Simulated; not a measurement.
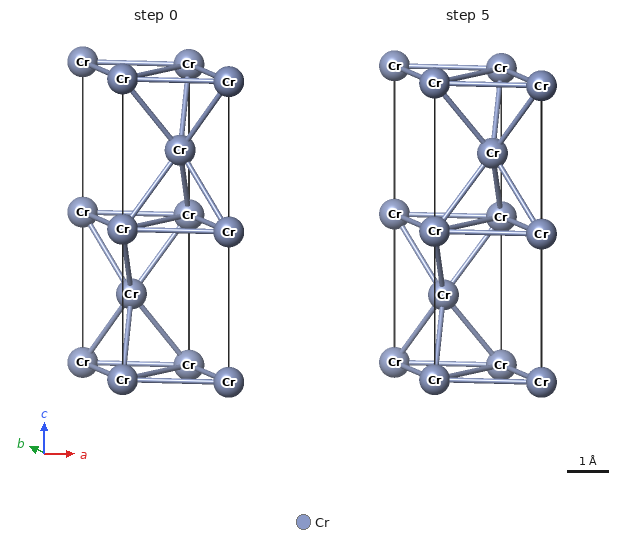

The structure of crystalline Cr (a generated structure, set up in P6_3/mmc) before (left) and after (right) a relaxation, at one scale.

Style: ball-and-stick. Shown: the cell of the calculation, slightly off an axis.

Case: Al → Cr on all its sites, cell and atoms relaxed.

All numbers below come from DFT PBE+D3(BJ), scalar-relativistic, plane waves, PAW. Set-up: plane-wave cutoff 420 eV; k-point mesh 18 × 18 × 6; occupations gaussian; smearing width 0.1 eV; no spin polarisation; cell and atoms relaxed; force threshold 0.01 eV/Å; at most 60 steps.

Q: What changed between the two?

A: The energy falls by 7.0 meV per cell of the calculation in 4 accepted moves (5 points after the start). All forces vanish by symmetry, so only the cell relaxes. Pressure: −0.48 GPa at the start and 0.01 GPa at the end. The SCF was repeated once at an unchanged geometry on a basis and grid sized afresh for the cell, which shifted the energy by 0.1 meV per cell of the calculation at most. The atoms keep their places relative to the cell (all moves are under 0.005 Å). The drawn cell changes as follows: a = b 2.661 → 2.678 Å (+0.6 %), c 7.571 → 7.467 Å (−1.4 %); the volume changes by −0.1 %. Some distances before and after: Cr–Cr 2.661 → 2.678 Å, Cr–Cr 2.438 → 2.424 Å. The space group stays P6_3/mmc (No. 194). Cost: 75 s on 1 thread of Arm Neoverse V2, with other jobs on the host, peak memory 0.45 GiB.
